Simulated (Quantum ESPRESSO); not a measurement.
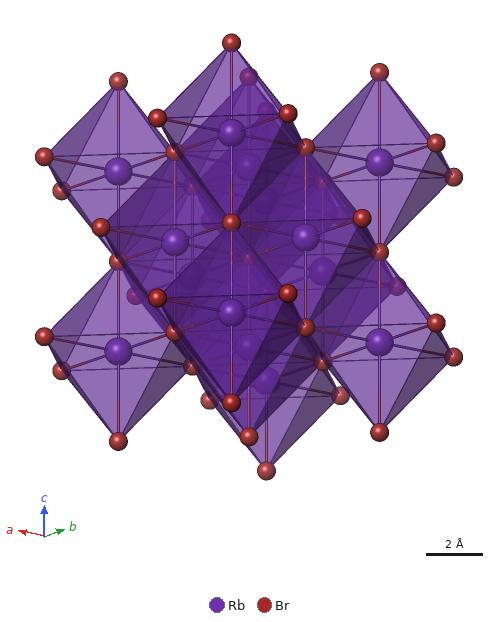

Figure 1. The input geometry (polyhedral view of the cell 4 times as large as that of the calculation, set on its symmetry axes, seen at an oblique angle; polyhedra are completed across the faces of the cell).

# Single-point calculation of RbBr

- system: RbBr (Fm-3m, 2 atoms in the cell)
- method: Kohn-Sham DFT of a periodic cell, PBE, SSSP 1.3 efficiency PBE, no spin polarisation (Quantum ESPRESSO 7.5)

The structure derives from an entry of the Crystallography Open Database. The volume is scaled by 0.96.

### What the program printed
```
This program is part of the open-source Quantum ESPRESSO suite
     for quantum simulation of materials; please cite
         "P. Giannozzi et al., J. Phys.:Condens. Matter 21 395502 (2009);
         "P. Giannozzi et al., J. Phys.:Condens. Matter 29 465901 (2017);
         "P. Giannozzi et al., J. Chem. Phys. 152 154105 (2020);
          URL
     in publications or presentations arising from this work. More details at

     Message from routine setup:
     using ibrav=0 with symmetry is DISCOURAGED, use correct ibrav instead

     G-vector sticks info
     --------------------
     sticks:   dense  smooth     PW     G-vecs:    dense   smooth      PW
     Sum        2479    1357    385                81451    32743    5065

     Using Slab Decomposition

     bravais-lattice index     =            0
     lattice parameter (alat)  =       9.0348  a.u.
     unit-cell volume          =     521.4830 (a.u.)^3
     number of atoms/cell      =            2
     number of atomic types    =            2
     number of electrons       =        16.00
     number of Kohn-Sham states=           14
     kinetic-energy cutoff     =      60.0000  Ry
     charge density cutoff     =     440.0000  Ry
     scf convergence threshold =      4.0E-10
     mixing beta               =       0.5000
     number of iterations used =            8  plain     mixing
     Exchange-correlation=  SLA  PW   PBX  PBC
                           (   1   4   3   4   0   0   0)

     celldm(1)=   9.034797  celldm(2)=   0.000000  celldm(3)=   0.000000
     celldm(4)=   0.000000  celldm(5)=   0.000000  celldm(6)=   0.000000

     crystal axes: (cart. coord. in units of alat)
               a(1) = (   0.000000   0.707107   0.707107 )
               a(2) = (   0.707107   0.000000   0.707107 )
               a(3) = (   0.707107   0.707107   0.000000 )

     reciprocal axes: (cart. coord. in units 2 pi/alat)
               b(1) = ( -0.707107  0.707107  0.707107 )
               b(2) = (  0.707107 -0.707107  0.707107 )
               b(3) = (  0.707107  0.707107 -0.707107 )

     PseudoPot. # 1 for Rb read from file:
     Rb_ONCV_PBE-1.0.oncvpsp.upf
     Pseudo is Norm-conserving, Zval =  9.0
     Generated using ONCVPSP code by D. R. Hamann
     Using radial grid of 2308 points,  6 beta functions with:
                l(1) =   0
                l(2) =   0
                l(3) =   1
                l(4) =   1
                l(5) =   2
                l(6) =   2

     PseudoPot. # 2 for Br read from file:
     br_pbe_v1.4.uspp.F.UPF
     Pseudo is Ultrasoft + core correction, Zval =  7.0
     Generated by new atomic code, or converted to UPF format
     Using radial grid of  879 points,  6 beta functions with:
                l(1) =   0
                l(2) =   0
                l(3) =   1
                l(4) =   1
                l(5) =   2
                l(6) =   2
     Q(r) pseudized with  8 coefficients,  rinner =    1.100   1.100   1.100
                                                       1.100   1.100

     atomic species   valence    mass     pseudopotential
     Rb                9.00    85.46780     Rb( 1.00)
     Br                7.00    79.90400     Br( 1.00)

     48 Sym. Ops., with inversion, found

   Cartesian axes

     site n.     atom                  positions (alat units)
         1        Rb     tau(   1) = (   0.0000000   0.0000000   0.0000000  )
         2        Br     tau(   2) = (   0.7071068   0.7071068   0.7071068  )

     number of k points=    20  Fermi-Dirac smearing, width (Ry)=  0.0037
                       cart. coord. in units 2pi/alat
        k(    1) = (   0.0000000   0.0000000   0.0000000), wk =   0.0058309
        k(    2) = (   0.1010153   0.1010153  -0.1010153), wk =   0.0466472
        k(    3) = (   0.2020305   0.2020305  -0.2020305), wk =   0.0466472
        k(    4) = (   0.3030458   0.3030458  -0.3030458), wk =   0.0466472
        k(    5) = (   0.2020305  -0.0000000   0.0000000), wk =   0.0349854
        k(    6) = (   0.3030458   0.1010153  -0.1010153), wk =   0.1399417
        k(    7) = (   0.4040610   0.2020305  -0.2020305), wk =   0.1399417
        k(    8) = (  -0.2020305  -0.4040610   0.4040610), wk =   0.1399417
        k(    9) = (  -0.1010153  -0.3030458   0.3030458), wk =   0.1399417
        k(   10) = (  -0.0000000  -0.2020305   0.2020305), wk =   0.0699708
        k(   11) = (   0.4040610  -0.0000000   0.0000000), wk =   0.0349854
        k(   12) = (   0.5050763   0.1010153  -0.1010153), wk =   0.1399417
        k(   13) = (  -0.1010153  -0.5050763   0.5050763), wk =   0.1399417
        k(   14) = (   0.0000000  -0.4040610   0.4040610), wk =   0.0699708
        k(   15) = (   0.6060915  -0.0000000   0.0000000), wk =   0.0349854
        k(   16) = (  -0.0000000  -0.6060915   0.6060915), wk =   0.0699708
        k(   17) = (   0.4040610   0.2020305   0.0000000), wk =   0.1399417
        k(   18) = (  -0.2020305  -0.4040610   0.6060915), wk =   0.2798834
        k(   19) = (  -0.1010153  -0.5050763   0.7071068), wk =   0.1399417
        k(   20) = (   0.0000000  -0.4040610   0.6060915), wk =   0.1399417

     Dense  grid:    81451 G-vectors     FFT dimensions: (  64,  64,  64)

     Smooth grid:    32743 G-vectors     FFT dimensions: (  45,  45,  45)

     Initial potential from superposition of free atoms

     starting charge      15.9752, renormalised to      16.0000
     Starting wfcs are    9 randomized atomic wfcs +    5 random wfcs

     Self-consistent Calculation

     iteration #  1     ecut=    60.00 Ry     beta= 0.50
     Davidson diagonalization with overlap
     ethr =  1.00E-02,  avg # of iterations =  6.7

     Threshold (ethr) on eigenvalues was too large:
     Diagonalizing with lowered threshold

     Davidson diagonalization with overlap
     ethr =  3.36E-04,  avg # of iterations =  2.5

     total energy              =     -96.01682796 Ry
     estimated scf accuracy    <       0.05285154 Ry

     iteration #  2     ecut=    60.00 Ry     beta= 0.50
     Davidson diagonalization with overlap
     ethr =  3.30E-04,  avg # of iterations =  2.0

     total energy              =     -96.02802055 Ry
     estimated scf accuracy    <       0.00263427 Ry

     iteration #  3     ecut=    60.00 Ry     beta= 0.50
     Davidson diagonalization with overlap
     ethr =  1.65E-05,  avg # of iterations =  5.0

     total energy              =     -96.02853612 Ry
     estimated scf accuracy    <       0.00065031 Ry

     iteration #  4     ecut=    60.00 Ry     beta= 0.50
     Davidson diagonalization with overlap
     ethr =  4.06E-06,  avg # of iterations =  3.2

     total energy              =     -96.02860558 Ry
     estimated scf accuracy    <       0.00000962 Ry

     iteration #  5     ecut=    60.00 Ry     beta= 0.50
     Davidson diagonalization with overlap
     ethr =  6.01E-08,  avg # of iterations =  2.9

     total energy              =     -96.02860939 Ry
     estimated scf accuracy    <       0.00000523 Ry

     iteration #  6     ecut=    60.00 Ry     beta= 0.50
     Davidson diagonalization with overlap
     ethr =  3.27E-08,  avg # of iterations =  2.0

     total energy              =     -96.02861056 Ry
     estimated scf accuracy    <          3.4E-09 Ry

     iteration #  7     ecut=    60.00 Ry     beta= 0.50
     Davidson diagonalization with overlap
     ethr =  2.10E-11,  avg # of iterations =  4.1

     total energy              =     -96.02861057 Ry
     estimated scf accuracy    <          3.3E-09 Ry

     iteration #  8     ecut=    60.00 Ry     beta= 0.50
     Davidson diagonalization with overlap
     ethr =  2.03E-11,  avg # of iterations =  2.0

     End of self-consistent calculation

          k = 0.0000 0.0000 0.0000 (  4111 PWs)   bands (ev):

   -22.8628 -10.7467  -6.9392  -6.9392  -6.9392   1.4780   1.4780   1.4780
     5.9469   8.7693   8.7693   8.7693   9.6879   9.6879

          k = 0.1010 0.1010-0.1010 (  4089 PWs)   bands (ev):

   -22.8606 -10.7570  -6.9408  -6.9408  -6.9276   1.2258   1.3980   1.3980
     6.4527   8.6606   9.0221   9.0221  10.0111  10.0111

          k = 0.2020 0.2020-0.2020 (  4071 PWs)   bands (ev):

   -22.8556 -10.7798  -6.9441  -6.9441  -6.9017   0.7648   1.2288   1.2288
     7.5391   8.7262   9.7415   9.7415  10.8676  10.8676

          k = 0.3030 0.3030-0.3030 (  4098 PWs)   bands (ev):

   -22.8516 -10.7979  -6.9468  -6.9468  -6.8811   0.4590   1.1021   1.1021
     8.2988   9.2250  10.7739  10.7739  11.7434  11.7434

          k = 0.2020-0.0000 0.0000 (  4072 PWs)   bands (ev):

   -22.8598 -10.7559  -6.9549  -6.9549  -6.9119   1.1042   1.4336   1.4336
     6.5436   8.2728   9.3054   9.3054   9.8511  10.3568

          k = 0.3030 0.1010-0.1010 (  4075 PWs)   bands (ev):

   -22.8558 -10.7644  -6.9663  -6.9623  -6.9129   0.8307   1.2916   1.3346
     7.3471   8.1175   9.9035  10.0253  10.3167  11.0855

          k = 0.4041 0.2020-0.2020 (  4102 PWs)   bands (ev):

   -22.8515 -10.7759  -6.9701  -6.9664  -6.9179   0.6162   1.1169   1.1852
     8.1501   8.7182  10.5863  11.0392  11.1796  11.3292

          k =-0.2020-0.4041 0.4041 (  4089 PWs)   bands (ev):

   -22.8502 -10.7819  -6.9910  -6.9551  -6.9035   0.5333   1.0962   1.1018
     8.4677   9.1878  10.7294  10.9159  11.2405  12.3512

          k =-0.1010-0.3030 0.3030 (  4082 PWs)   bands (ev):

   -22.8528 -10.7779  -6.9950  -6.9409  -6.8946   0.6430   1.1267   1.2353
     8.0402   8.6884   9.9288  10.6836  10.7245  11.8176

          k =-0.0000-0.2020 0.2020 (  4087 PWs)   bands (ev):

   -22.8574 -10.7669  -6.9723  -6.9345  -6.9058   0.9317   1.2580   1.3798
     7.0917   8.4743   9.2391   9.7808  10.2557  10.7424

          k = 0.4041-0.0000 0.0000 (  4076 PWs)   bands (ev):

   -22.8534 -10.7432  -6.9905  -6.9905  -6.9651   0.8023   1.3595   1.3595
     7.5317   7.6089  10.2726  10.7409  10.7409  11.4109

          k = 0.5051 0.1010-0.1010 (  4082 PWs)   bands (ev):

   -22.8501 -10.7317  -7.0401  -6.9987  -6.9876   0.8285   1.2237   1.2839
     7.5267   8.4269  10.7667  10.9929  11.3551  11.6406

          k =-0.1010-0.5051 0.5051 (  4104 PWs)   bands (ev):

   -22.8485 -10.7389  -7.0801  -6.9849  -6.9565   0.8207   1.0810   1.1702
     8.0582   9.3305  10.2962  10.6154  11.4080  11.8327

          k = 0.0000-0.4041 0.4041 (  4089 PWs)   bands (ev):

   -22.8497 -10.7596  -7.0592  -6.9591  -6.9155   0.6690   1.1022   1.1655
     8.5564   8.9192  10.0681  10.5685  11.0892  12.8266

          k = 0.6061-0.0000 0.0000 (  4092 PWs)   bands (ev):

   -22.8484 -10.6978  -7.1222  -7.0194  -7.0194   0.9478   1.3219   1.3219
     7.1006   8.5854  10.6931  10.9417  11.4683  12.2901

          k =-0.0000-0.6061 0.6061 (  4109 PWs)   bands (ev):

   -22.8477 -10.7009  -7.1407  -7.0133  -7.0052   1.0159   1.1743   1.2702
     7.3218   9.1368  10.3705  10.8707  11.0392  12.1737

          k = 0.4041 0.2020 0.0000 (  4086 PWs)   bands (ev):

   -22.8522 -10.7585  -7.0116  -6.9680  -6.9277   0.7306   1.1752   1.2882
     8.0213   8.0753  10.5048  10.5698  10.9545  11.4789

          k =-0.2020-0.4041 0.6061 (  4099 PWs)   bands (ev):

   -22.8493 -10.7534  -7.0348  -7.0095  -6.9166   0.7158   1.0987   1.1644
     8.3866   8.8583  10.2397  10.8787  11.4341  12.0878

          k =-0.1010-0.5051 0.7071 (  4089 PWs)   bands (ev):

   -22.8482 -10.7172  -7.1003  -7.0434  -6.9547   0.9410   1.1270   1.2386
     7.6473   9.0713  10.0920  10.9448  11.3342  12.2143

          k = 0.0000-0.4041 0.6061 (  4109 PWs)   bands (ev):

   -22.8478 -10.7268  -7.0974  -7.0502  -6.9219   0.8997   1.0964   1.1477
     8.2948   9.0230   9.9933  10.3260  12.0247  12.2395

     the Fermi energy is     4.1542 ev

!    total energy              =     -96.02861057 Ry
     estimated scf accuracy    <          2.7E-11 Ry
     smearing contrib. (-TS)   =      -0.00000000 Ry
     internal energy E=F+TS    =     -96.02861057 Ry

     The total energy is F=E-TS. E is the sum of the following terms:
     one-electron contribution =     -19.88235539 Ry
     hartree contribution      =      14.97368022 Ry
     xc contribution           =     -33.72533239 Ry
     ewald contribution        =     -57.39460301 Ry

     convergence has been achieved in   8 iterations

     Forces acting on atoms (cartesian axes, Ry/au):

     atom    1 type  1   force =    -0.00000000    0.00000000    0.00000000
     atom    2 type  2   force =     0.00000000    0.00000000   -0.00000000

     Total force =     0.000000     Total SCF correction =     0.000000

     Computing stress (Cartesian axis) and pressure

          total   stress  (Ry/bohr**3)                   (kbar)     P=       17.51
   0.00011906   0.00000000   0.00000000           17.51        0.00        0.00
   0.00000000   0.00011906   0.00000000            0.00       17.51        0.00
   0.00000000   0.00000000   0.00011906            0.00        0.00       17.51

=------------------------------------------------------------------------------=
   JOB DONE.
=------------------------------------------------------------------------------=
```

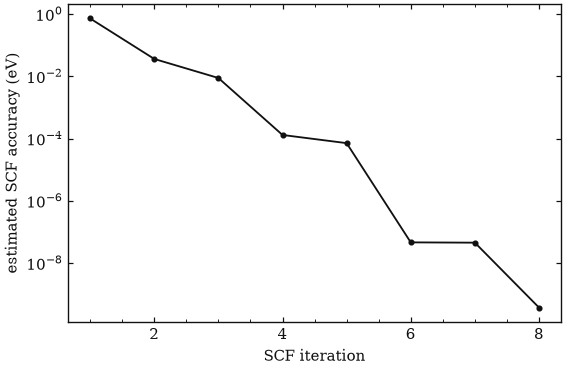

Figure 2. Convergence of the self-consistent field: estimated SCF accuracy against the iteration. The field takes 8 iterations in all.

The run was set up as follows.

### Input file
```
&CONTROL
  calculation = 'scf'
  prefix = 'pwscf'
  outdir = './tmp'
  pseudo_dir = './pseudo'
  tprnfor = .true.
  tstress = .true.
  disk_io = 'nowf'
/
&SYSTEM
  ibrav = 0
  nat = 2
  ntyp = 2
  ecutwfc = 60
  ecutrho = 440
  nbnd = 14
  occupations = 'smearing'
  smearing = 'fd'
  degauss = 0.00367493
/
&ELECTRONS
  conv_thr = 4d-10
  electron_maxstep = 120
  mixing_beta = 0.5
/
ATOMIC_SPECIES
Rb    85.4678 Rb_ONCV_PBE-1.0.oncvpsp.upf
Br    79.9040 br_pbe_v1.4.uspp.F.UPF
CELL_PARAMETERS angstrom
   0.0000000000    3.3806835115    3.3806835115
   3.3806835115    0.0000000000    3.3806835115
   3.3806835115    3.3806835115    0.0000000000
ATOMIC_POSITIONS crystal
Rb     0.0000000000    0.0000000000    0.0000000000
Br     0.5000000000    0.5000000000    0.5000000000
K_POINTS automatic
7 7 7 0 0 0
```

Run as:
```bash
OMP_NUM_THREADS=1 pw.x -in pw.in > pw.out
```

### Summary

| quantity | value |
| --- | --- |
| outcome | converged |
| space group (tolerance 0.01 Å) | Fm-3m (225) |
| electrons treated | 16 |
| free energy | −1306.5358 eV |
| Fermi energy | 4.154 eV |
| gap on the k-point mesh | 4.47 eV |
| pressure | 1.75 GPa |
| largest force (length of the vector) | under 0.001 eV/Å |
| hardware | 1 thread of Arm Neoverse V1, 24 GiB of memory available, shared host |
| wall time | 29 s |
| peak memory | 0.33 GiB |
